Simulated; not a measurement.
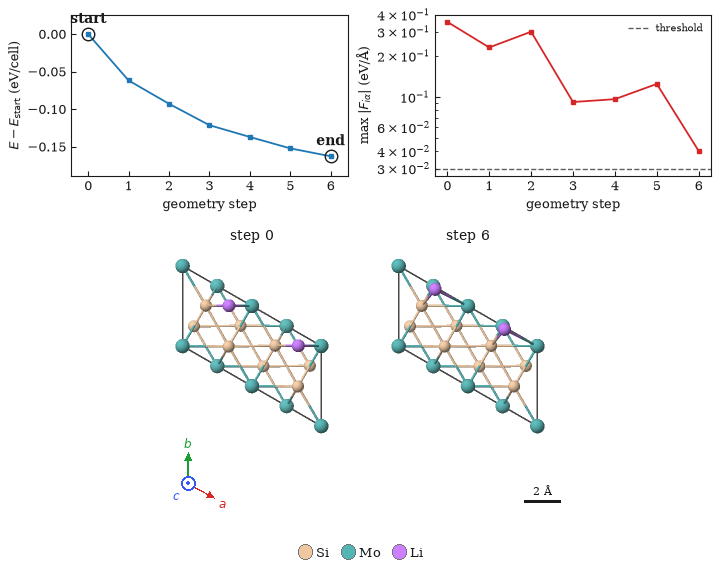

First and last geometry of a constrained relaxation of a slab of composition LiSi8Mo4 (cut from the I4/mmm phase), with the history of the run. Style: ball-and-stick. Shown: the 2 × 1 repeat of the cell, outlined in the plane, without the vacuum, along the c axis.

Case: Li put at a bridge Si-Mo site. The slab is the (1 1 0) face of Si2Mo with Li on it. 6 atoms are held fixed.

These are results of an electronic-structure code, DFT PBEsol, scalar-relativistic, plane waves, PAW, not measurements. Set-up: plane-wave cutoff 420 eV; k-point mesh 9 × 9 × 1; occupations gaussian; smearing width 0.1 eV; no spin polarisation; dipole correction; atoms relaxed in a fixed cell; force threshold 0.03 eV/Å; at most 70 steps.

Did the run converge, and what did it change?

Answer. The run was cut off at its time limit before it had confirmed the relaxation, so the last structure need not be the relaxed one. The atom that moves furthest is the Li atom (1.09 Å at 79° to the normal (−c side)). By element the largest moves are Li 1.09 Å, Si 0.05 Å, Mo 0.03 Å. The cell stays as it was. Among the contacts that change: Li–Si 3.282 → 2.602 Å, Li–Mo 2.830 → 3.085 Å, Li–Si 2.745 → 2.554 Å, Si–Si 2.610 → 2.569 Å. Over 6 geometry steps the energy falls by 0.163 eV per cell of the calculation. Largest force component: 0.35 eV/Å at the start, 0.04 eV/Å at the end.

| step | E − E(0), meV/atom | largest force component, eV/Å |
| --- | --- | --- |
| 0 | 0.00 | 0.3548 |
| 1 | -4.75 | 0.2305 |
| 2 | -7.14 | 0.3005 |
| 3 | -9.33 | 0.0920 |
| 4 | -10.54 | 0.0965 |
| 5 | -11.70 | 0.1247 |
| 6 | -12.51 | 0.0403 |

Limits of the set-up: the periodic images lie only 4.5 Å apart, so the values are limited by the cell's size.

Cost: the PBEsol relaxation behind this (13 atoms in its input) was stopped at its time limit after 40 min of wall time on one thread of Intel Xeon at 2.5 GHz (Skylake/Cascade Lake), with a peak memory of 1.1 GiB. The command was `dft run input.yaml --threads 1 --pin off --max-ram 2560MiB --backend cpu --events-out ev --progress --plain --runs-dir out`. The host was shared, and the program was a development build.
